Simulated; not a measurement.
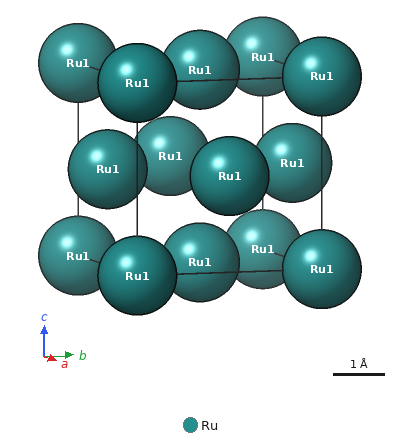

Figure 1. The structure as given in the input (spheres-only view of the cell 4 times as large as that of the calculation, set on its symmetry axes, seen slightly off an axis; atoms are numbered from 1 in the order of the input).

## What a change does: single-point calculation on Ru

System: Ru (Fm-3m, 1 atom in the cell).
Method of the first run: DFT, PBE, plane waves, PAW, no spin polarisation.

The structure derives from an entry of the Crystallography Open Database. Text and figures count atoms from 1; the logs count them from 0 in places.

## Input file, the first run
```yaml
crystal:
  lattice:
    - [0.0, 1.9050840396, 1.9050840396]
    - [1.9050840396, 0.0, 1.9050840396]
    - [1.9050840396, 1.9050840396, 0.0]
  atoms:
    - { symbol: Ru, position: [0.0, 0.0, 0.0] }
basis:
  ecutwfc: 420
kpoints:
  mp_grid: { grid: [18, 18, 18] }
hamiltonian:
  xc: pbe
scf:
  occupations: { method: gaussian, width: 0.1 }
  convergence: { dr2_threshold: 1.0e-08 }
  n_extra_bands: 8
output:
  forces: true
  eigenvalues: true
  stress: true
```

Command:
```bash
dft run input.yaml --threads 4 --pin off --max-ram 2560MiB --backend cpu --events-out ev --progress --plain --runs-dir out
```

Hardware: 4 threads of Intel Xeon @ 2.30GHz, 28 GiB of memory available, shared host.

## Output, shortened to warnings, some set-up lines, iterations and results (the first run)
```
Warning: output.stress: scf.convergence.dr2_threshold = 1e-8 eV is looser than the 1e-10 eV advised for a printed stress (1e-10 eV for each atom of the cell: 1). What an SCF threshold leaves in a stress goes as its square root, and in the free energy as the threshold itself, and one threshold admits the most on a small cell: of the crystals measured, under no hybrid functional and no lock of the …
Basis set: ecut = 420 eV, 283 PW (Γ), exchange–correlation on 40×40×40 points (8 copies of the dense FFT grid, shifted against one another)
Symmetry: 48 space group operations
k-points: 195 of 5832
Initial density: superposition of atomic densities (neutral atoms: chi_scale 0, normalization atom), corrected by the library's trained network
[...]
SCF iter   1: F=—  HF=-5878.580136 eV  |F-HF|=—  |Δ(HF+E_count)|=         —  Δρ=7.56e-3  dr2=2.18e-3  ethr=1.77e-3  ⟨swp⟩=5.6  Hψ=16172  notcnv=0  defer=26
SCF iter   2: F=—  HF=-5878.579860 eV  |F-HF|=—  |Δ(HF+E_count)|=   2.76e-4  Δρ=3.96e-3  dr2=6.29e-4  ethr=1.36e-5  ⟨swp⟩=2.1  Hψ=5890  notcnv=0  defer=169
SCF iter   3: F=—  HF=-5878.579839 eV  |F-HF|=—  |Δ(HF+E_count)|=   2.16e-5  Δρ=1.67e-3  dr2=8.56e-5  ethr=3.93e-6  ⟨swp⟩=2.8  Hψ=4141  notcnv=0  defer=169
SCF iter   4: F=—  HF=-5878.579871 eV  |F-HF|=—  |Δ(HF+E_count)|=   3.28e-5  Δρ=2.97e-4  dr2=1.04e-5  ethr=5.35e-7  ⟨swp⟩=1.1  Hψ=2708  notcnv=0  defer=169
SCF iter   5: F=—  HF=-5878.579869 eV  |F-HF|=—  |Δ(HF+E_count)|=   2.87e-6  Δρ=3.97e-5  dr2=1.47e-7  ethr=6.52e-8  ⟨swp⟩=2.6  Hψ=4046  notcnv=0  defer=169
SCF iter   6: F=—  HF=-5878.579869 eV  |F-HF|=—  |Δ(HF+E_count)|=   7.56e-7  Δρ=8.98e-6  dr2=9.68e-9  ethr=6.25e-11  ⟨swp⟩=6.5  Hψ=14884  notcnv=0
SCF iter   7: F=-5878.579869 eV  HF=-5878.579869 eV  |F-HF|=5.32e-10  |Δ(HF+E_count)|=   2.44e-9  Δρ=2.34e-6  dr2=7.17e-10  ethr=6.05e-11  ⟨swp⟩=2.2  Hψ=8863  notcnv=0
SCF 1 converged in 7 iterations: F = -5878.579869 eV  dr2 = 7.17e-10
SCF converged after 7 iterations
Free energy (F): -5878.579869 eV
Harris-Foulkes:  -5878.579869 eV  (|F-HF|=5.32e-10)
Internal energy: -5878.574777 eV  (E = F + TS)
E sigma→0 (E₀):  -5878.577323 eV
Entropy (-TS):   -0.005093 eV (-5.093 meV/atom)
Fermi energy:    22.879585 eV
--- Per-component energies (eV) ---
  E_band       = -60.183277
  E_kinetic    = 513.847796
  E_local      = -1276.518524  (includes V_loc(G=0)·N_el)
  E_nonlocal   = 343.107490
  E_hartree    = 410.052252
  E_xc         = -190.430006
  E_vxc        = -239.067224  (∫ρ·V_xc dr)
  E_paw        = -3460.723633  (= ΣΔE_a)
  E_vpaw       = -221.658204  (= ΣTr[D̂ρ^β])
  E_aug_tail   = -0.000195  (compensation charges beyond the density's cutoff)
  E_ewald      = -2217.909957
  E_smearing   = -0.005093  (= −TS)
  E_closure    = 0.000000  (closes the sum)
  Σ components = -5878.579869   (vs F -5878.579869, Δ=0.00e0)
--- Forces (eV/Å), atoms counted from 1 ---
  atom   1  Ru    -0.00000000     0.00000000     0.00000000
  max |Σ_I F_I| component: 6.37e-32 eV/Å
--- Stress (GPa, compression-positive) ---
        0.016052       0.000000       0.000000
       -0.000000       0.016052       0.000000
        0.000000       0.000000       0.016052
  P = ⅓ Tr σ = 0.0161 GPa (0.161 kbar)
```

For the second run the input was changed thus:
```diff
-    - [0.0, 1.9050840396, 1.9050840396]
-    - [1.9050840396, 0.0, 1.9050840396]
-    - [1.9050840396, 1.9050840396, 0.0]
+    - [0.0, 1.915, 1.915]
+    - [1.915, 0.0, 1.915]
+    - [1.915, 1.915, 0.0]
-  mp_grid: { grid: [18, 18, 18] }
+  mp_grid: { grid: [8, 8, 8] }
-  convergence: { dr2_threshold: 1.0e-08 }
-  n_extra_bands: 8
```

What does this change do to the results?

With the same functional and potentials, the second run lies 30.5 meV per atom lower (other lines of the input change too). The pressure goes from 0.02 to −5.35 GPa. The volume per atom goes from 13.83 to 14.05 Å³. The SCF takes 6 iterations against 7. The irreducible k-points go from 195 to 29.

## Output, shortened to warnings, some set-up lines, iterations and results (the second run)
```
Basis set: ecut = 420 eV, 283 PW (Γ), exchange–correlation on 40×40×40 points (8 copies of the dense FFT grid, shifted against one another)
Symmetry: 48 space group operations
k-points: 29 of 512
Initial density: superposition of atomic densities (neutral atoms: chi_scale 0, normalization atom), corrected by the library's trained network
[...]
SCF iter   1: F=—  HF=-5878.610736 eV  |F-HF|=—  |Δ(HF+E_count)|=         —  Δρ=8.40e-3  dr2=2.56e-3  ethr=1.77e-3  ⟨swp⟩=5.0  Hψ=1928  notcnv=0
SCF iter   2: F=—  HF=-5878.610304 eV  |F-HF|=—  |Δ(HF+E_count)|=   4.31e-4  Δρ=4.09e-3  dr2=4.69e-4  ethr=1.60e-5  ⟨swp⟩=2.2  Hψ=738  notcnv=0
SCF iter   3: F=—  HF=-5878.610394 eV  |F-HF|=—  |Δ(HF+E_count)|=   9.01e-5  Δρ=1.49e-3  dr2=8.42e-5  ethr=2.93e-6  ⟨swp⟩=2.8  Hψ=562  notcnv=0
SCF iter   4: F=—  HF=-5878.610408 eV  |F-HF|=—  |Δ(HF+E_count)|=   1.32e-5  Δρ=1.14e-4  dr2=1.17e-6  ethr=5.26e-7  ⟨swp⟩=2.3  Hψ=481  notcnv=0
SCF iter   5: F=-5878.610408 eV  HF=-5878.610408 eV  |F-HF|=4.30e-8  |Δ(HF+E_count)|=   1.10e-7  Δρ=2.48e-5  dr2=7.05e-8  ethr=7.33e-9  ⟨swp⟩=2.0  Hψ=569  notcnv=0
SCF iter   6: F=-5878.610408 eV  HF=-5878.610408 eV  |F-HF|=3.99e-9  |Δ(HF+E_count)|=   1.18e-8  Δρ=6.84e-6  dr2=5.87e-9  ethr=4.40e-10  ⟨swp⟩=2.9  Hψ=1236  notcnv=0
SCF 1 converged in 6 iterations: F = -5878.610408 eV  dr2 = 5.87e-9
SCF converged after 6 iterations
Free energy (F): -5878.610408 eV
Harris-Foulkes:  -5878.610408 eV  (|F-HF|=3.99e-9)
Internal energy: -5878.606444 eV  (E = F + TS)
E sigma→0 (E₀):  -5878.608426 eV
Entropy (-TS):   -0.003963 eV (-3.963 meV/atom)
Fermi energy:    22.376893 eV
--- Per-component energies (eV) ---
  E_band       = -66.371107
  E_kinetic    = 513.298850
  E_local      = -1292.969330  (includes V_loc(G=0)·N_el)
  E_nonlocal   = 343.098820
  E_hartree    = 415.304476
  E_xc         = -190.202092
  E_vxc        = -238.756085  (∫ρ·V_xc dr)
  E_paw        = -3460.711471  (= ΣΔE_a)
  E_vpaw       = -221.655252  (= ΣTr[D̂ρ^β])
  E_aug_tail   = -0.000182  (compensation charges beyond the density's cutoff)
  E_ewald      = -2206.425514
  E_smearing   = -0.003963  (= −TS)
  E_closure    = -0.000000  (closes the sum)
  Σ components = -5878.610408   (vs F -5878.610408, Δ=0.00e0)
--- Forces (eV/Å), atoms counted from 1 ---
  atom   1  Ru    -0.00000000     0.00000000     0.00000000
  max |Σ_I F_I| component: 3.29e-32 eV/Å
--- Stress (GPa, compression-positive) ---
       -5.354213       0.000000      -0.000000
        0.000000      -5.354213       0.000000
        0.000000       0.000000      -5.354213
  P = ⅓ Tr σ = -5.3542 GPa (-53.542 kbar)
```

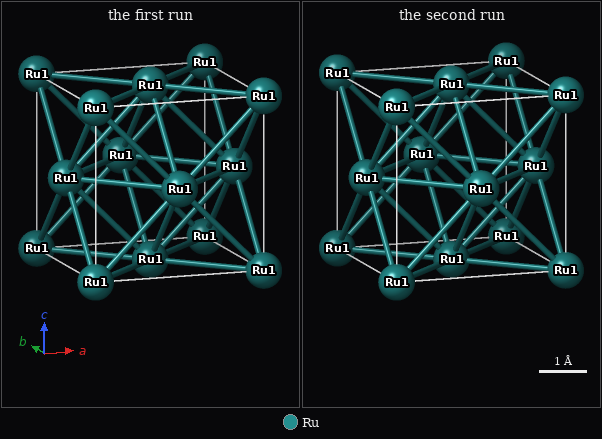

Figure 2. The two input geometries at one scale (ball-and-stick view of the cell 4 times as large as that of the calculation, set on its symmetry axes, seen slightly off an axis). No atom moves by more than 0.005 Å relative to the cell. The volume changes by +1.6 %, with a = b = c 3.810 → 3.830 Å (+0.5 %). Among the contacts that change: Ru1–Ru1 2.694 → 2.708 Å.

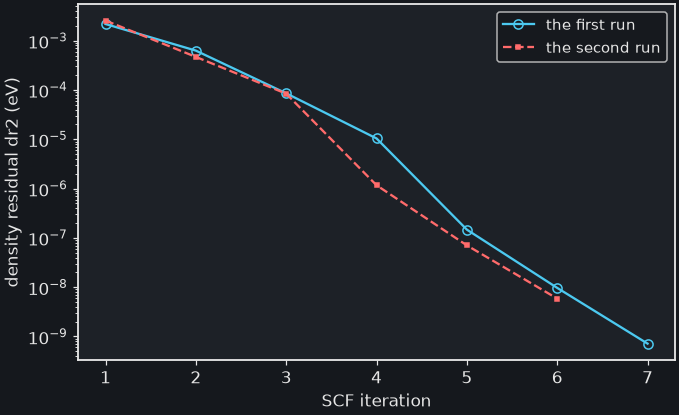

Figure 3. Convergence of the two runs: density residual dr2 against the SCF iteration. The first run takes 7 iterations in all, and the second run takes 6.

## The two runs side by side

| quantity | the first run | the second run |
| --- | --- | --- |
| outcome | converged | converged |
| free energy per atom (eV) | −5878.5799 | −5878.6104 |
| energy per atom, smearing taken to zero (eV) | −5878.5773 | −5878.6084 |
| gap on the mesh (eV) | 0.00 | 0.00 |
| pressure (GPa) | 0.02 | −5.35 |
| volume per atom (Å³) | 13.83 | 14.05 |
| largest force (eV/Å) | 0.000 | 0.000 |
| SCF iterations | 7 | 6 |
| irreducible k-points | 195 | 29 |
| plane waves at Γ | 283 | 283 |

For the first run: Warnings: the SCF threshold is looser than advised for the printed stress. For the second run: The cell is under a tension of 5.4 GPa at this level, so it is not at its volume of zero pressure.
